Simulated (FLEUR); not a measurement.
# Energy of HgTe along an even scaling of the cell

System: HgTe (Fm-3m, 2 atoms in the cell).
Method: Kohn-Sham DFT of a periodic cell, PBE, all-electron, no spin polarisation (FLEUR MaX-R8.1 (later development tree)).

The 7 runs differ only in the geometry, by an even scaling of the cell at fixed fractional positions. The structure derives from an entry of the Crystallography Open Database.

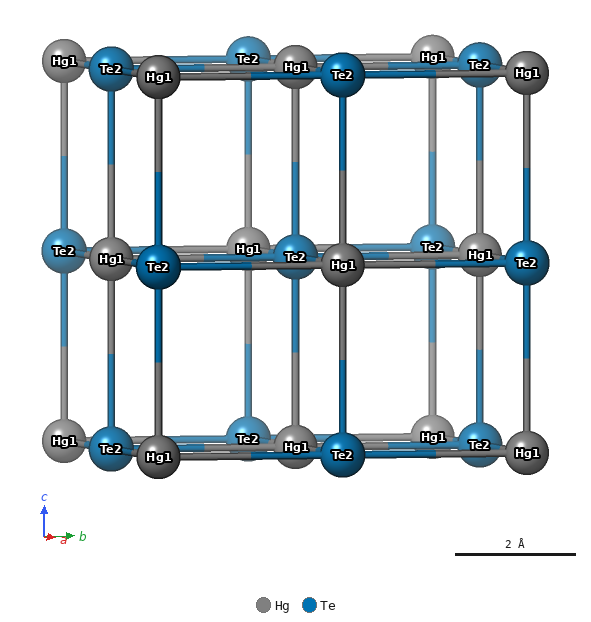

Figure 1. The structure of run 4 (ball-and-stick view of the cell 4 times as large as that of the calculation, set on its symmetry axes, seen at an oblique angle; atoms are numbered from 1 in the order of the input).

### Input of run 4
```
<?xml version="1.0" encoding="UTF-8" standalone="no"?>
<fleurInput fleurInputVersion="0.39">
   <comment>
      HgTe                                                                                                
   </comment>
   <calculationSetup>
      <cutoffs Kmax="4.1" Gmax="12.7" GmaxXC="12.7" numbands="0"/>
      <scfLoop itmax="60" minDistance="0.00001" maxIterBroyd="15" imix="Anderson" alpha="0.05" precondParam="0.0" spinf="2.0" sdNocoIR="T"/>
      <coreElectrons ctail="T" frcor="F" kcrel="0" coretail_lmax="0"/>
      <xcFunctional name="pbe" relativisticCorrections="F"/>
      <magnetism jspins="1"/>
      <soc l_soc="F" theta="0.0" phi="0.0" spav="F"/>
      <expertModes spex="0" secvar="F"/>
      <geometryOptimization l_f="T" forcealpha="1.0" forcemix="BFGS" epsdisp="0.0005" epsforce="0.0002"/>
      <ldaU l_linMix="F" mixParam="0.05" spinf="1.0"/>
   </calculationSetup>
   <cell>
      <bzIntegration valenceElectrons="42.0" mode="hist" fermiSmearingEnergy="0.00183747">
         <kPointListSelection listName="default-1"/>
         <!-- k-points included here -->
         <xi:include xmlns:xi="http://www.w3.org/2001/XInclude" href="kpts.xml"> </xi:include>
      </bzIntegration>
      <!-- symmetry operations included here -->
      <xi:include xmlns:xi="http://www.w3.org/2001/XInclude" href="sym.xml"> </xi:include>
      <bulkLattice scale="1.0">
         <bravaisMatrix>
            <row-1>    0.0000000000000000     6.0093290762280001     6.0093290762280001</row-1>
            <row-2>    6.0093290762280001     0.0000000000000000     6.0093290762280001</row-2>
            <row-3>    6.0093290762280001     6.0093290762280001     0.0000000000000000</row-3>
         </bravaisMatrix>
      </bulkLattice>
   </cell>
   <atomSpecies>
      <species name="Mercury (Hg)" element="Hg" atomicNumber="80">
         <mtSphere radius="2.62" gridPoints="879" logIncrement="0.015"/>
         <atomicCutoffs lmax="11" lnonsphr="8"/>
         <electronConfig flipSpins="F">
            <coreConfig>(1s1/2) (2s1/2) (2p1/2) (2p3/2) (3s1/2) (3p1/2) (3p3/2) (4s1/2) (3d3/2) (3d5/2) (4p1/2) (4p3/2) (4d3/2) (4d5/2) (4f5/2) (4f7/2)</coreConfig>
            <valenceConfig>(5s1/2) (5p1/2) (5p3/2) (6s1/2) (5d3/2) (5d5/2)</valenceConfig>
         </electronConfig>
         <energyParameters s="6" p="6" d="5" f="5"/>
         <lo type="SCLO" l="0" n="5" eDeriv="0"/>
         <lo type="SCLO" l="1" n="5" eDeriv="0"/>
         <lo type="SCLO" l="1" n="5" eDeriv="1"/>
         <lo type="SCLO" l="2" n="5" eDeriv="2"/>
         <lo type="SCLO" l="3" n="5" eDeriv="2"/>
      </species>
      <species name="Tellurium (Te)" element="Te" atomicNumber="52">
         <mtSphere radius="2.66" gridPoints="879" logIncrement="0.015"/>
         <atomicCutoffs lmax="11" lnonsphr="8"/>
         <electronConfig flipSpins="F">
            <coreConfig>(1s1/2) (2s1/2) (2p1/2) (2p3/2) (3s1/2) (3p1/2) (3p3/2) (4s1/2) (3d3/2) (3d5/2)</coreConfig>
            <valenceConfig>(4p1/2) (4p3/2) (5s1/2) (4d3/2) (4d5/2) (5p1/2) (5p3/2)</valenceConfig>
            <stateOccupation state="(5p1/2)" spinUp="0.666667" spinDown="0.666667"/>
            <stateOccupation state="(5p3/2)" spinUp="1.333333" spinDown="1.333333"/>
         </electronConfig>
         <energyParameters s="5" p="5" d="5" f="4"/>
         <lo type="SCLO" l="1" n="4" eDeriv="0"/>
         <lo type="SCLO" l="1" n="4" eDeriv="1"/>
         <lo type="SCLO" l="2" n="4" eDeriv="0"/>
         <lo type="SCLO" l="2" n="4" eDeriv="1"/>
         <lo type="SCLO" l="0" n="5" eDeriv="2"/>
         <lo type="SCLO" l="3" n="4" eDeriv="2"/>
      </species>
   </atomSpecies>
   <atomGroups>
      <atomGroup species="Mercury (Hg)">
         <relPos label="                   1">.0000000000 .0000000000 .0000000000</relPos>
         <force calculate="T" relaxXYZ="TTT"/>
      </atomGroup>
      <atomGroup species="Tellurium (Te)">
         <relPos label="                   2">1.000/2.000 1.000/2.000 1.000/2.000</relPos>
         <force calculate="T" relaxXYZ="TTT"/>
      </atomGroup>
   </atomGroups>
   <output dos="F" band="F" slice="F">
      <checks vchk="F" cdinf="F"/>
      <bandDOS minEnergy="-.5*Htr" maxEnergy="0.5*Htr" sigma="0.015" storeEVData="T"/>
      <vacuumDOS vacdos="F" integ="F" star="F" nstars="0" locx1="0.0" locy1="0.0" locx2="0.0" locy2="0.0" nstm="0" tworkf="0.0"/>
      <unfoldingBand unfoldBand="F" supercellX="1" supercellY="1" supercellZ="1"/>
      <plotting iplot="0" polar="F">
         <plot TwoD="T" vec1="  1.0  0.0  0.0" vec2="  0.0  1.0  0.0" vec3="  0.0  0.0  1.0" zero="  0.0  0.0  0.0" file="plot"/>
      </plotting>
      <chargeDensitySlicing numkpt="0" minEigenval="0.0" maxEigenval="0.0" nnne="0" pallst="F"/>
      <specialOutput eonly="F"/>
      <moessbauerParams electricFieldGradient="T" isomerShift="T" coreHyperfine="T" valenceHyperfine="T"/>
      <magneticCircularDichroism mcd="F" energyLo="-10.0" energyUp="0.0"/>
   </output>
  <!-- We include the file relax.xml here to enable relaxations (see documentation) -->
  <xi:include xmlns:xi="http://www.w3.org/2001/XInclude" href="relax.xml"> <xi:fallback/> </xi:include>
</fleurInput>
```

Command:
```bash
inpgen -f crystal.txt -profile fastHighL; fleur_MPI
```

Run 6 has the same physical settings and fractional positions; its lattice vectors (Å) are:
```
   0.000000    3.221847    3.221847
   3.221847    0.000000    3.221847
   3.221847    3.221847    0.000000
```

### Results, with one run withheld

| run | volume per atom (Å³) | free energy per atom, from the lowest run given (meV) |
| --- | --- | --- |
| 1 | 30.228 | 0.00 |
| 2 | 30.871 | 8.85 |
| 3 | 31.514 | 20.39 |
| 4 | 32.157 | 34.23 |
| 5 | 32.801 | 50.04 |
| 6 | 33.444 | ? |
| 7 | 34.087 | 86.48 |

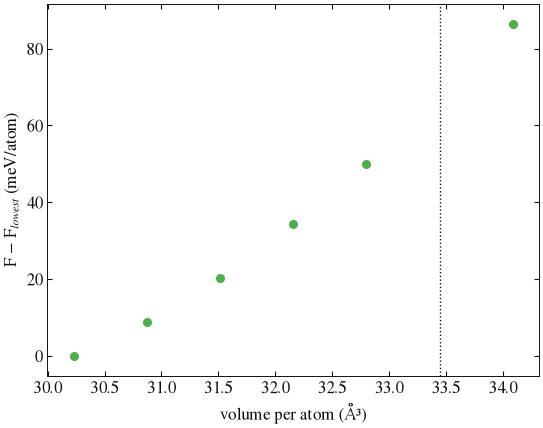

Figure 2. Free energy per atom of the runs given; the dotted line marks run 6.

Fit the runs given and predict run 6.

A cubic polynomial in V^(−2/3) (the Birch–Murnaghan form), fitted to the 6 runs given, misses them by at most 0.01 meV per atom. With x = V^(−2/3) − 0.09942 Å⁻², it reads F = 28.435 − 10521 x + 7.1913e+05 x² + 6.0794e+06 x³ (meV per atom). At run 6 it gives 67.55 meV per atom, and the run itself gives 67.57. The fit has no minimum inside this range.

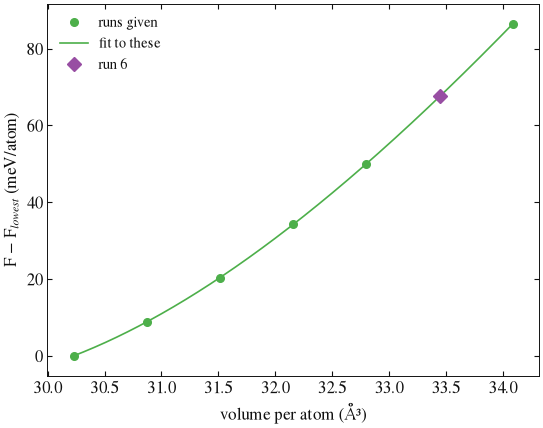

Figure 3. The fit and the withheld run.

### Output (run 6)
```
Welcome to FLEUR        (www.flapw.de)
      MaX-Release 8.1          (www.max-centre.eu)

 ========== k-point set info ==========
 Selected k-point list: default-1
 k-point list type: mesh
 7 x 7 x 7
 Number of k points: 20

 ------------Calculation Setup---------------------------
 Number of MPI-tasks      :            1
 Number of PE/node        :            1
 Number of OMP-threads    :            1
 Most efficient MPI parallelization for:
           1           2           4           5          10          20
 Additional eigenvalue parallelization possible
 Number of basis functions:          620
 Approximate size of matrices (H+S) per k-point:         0.006 GB
 --------------------------------------------------------

 Iteration:     1   Distance:       7.83827927 me/bohr^3

 Iteration:     2   Distance:       7.24624059 me/bohr^3

 Iteration:     3   Distance:       3.87300541 me/bohr^3

 Iteration:     4   Distance:       1.27162517 me/bohr^3

 Iteration:     5   Distance:       0.73964772 me/bohr^3

 Iteration:     6   Distance:       0.15545785 me/bohr^3

 Iteration:     7   Distance:       0.09515877 me/bohr^3

 Iteration:     8   Distance:       0.02626086 me/bohr^3

 Iteration:     9   Distance:       0.00624700 me/bohr^3

 Iteration:    10   Distance:       0.00582244 me/bohr^3

 Iteration:    11   Distance:       0.00091300 me/bohr^3

 Iteration:    12   Distance:       0.00031922 me/bohr^3

 Iteration:    13   Distance:       0.00022365 me/bohr^3

 Iteration:    14   Distance:       0.00003709 me/bohr^3

 Iteration:    15   Distance:       0.00000533 me/bohr^3

 ********************************************************************
 Run finished successfully
 Stop message:
   all done
 ********************************************************************
```

Notes: Spin–orbit coupling is left out, which matters for Hg.

Wall time of the runs with 2 atoms in the input: PBE equation of state (6 runs), 44 to 53 s each; PBE single point, 73 s. They ran on one thread of Arm Neoverse V1. The times give a sense of scale, and aren't a controlled comparison. The hosts were shared, so the times are rough.
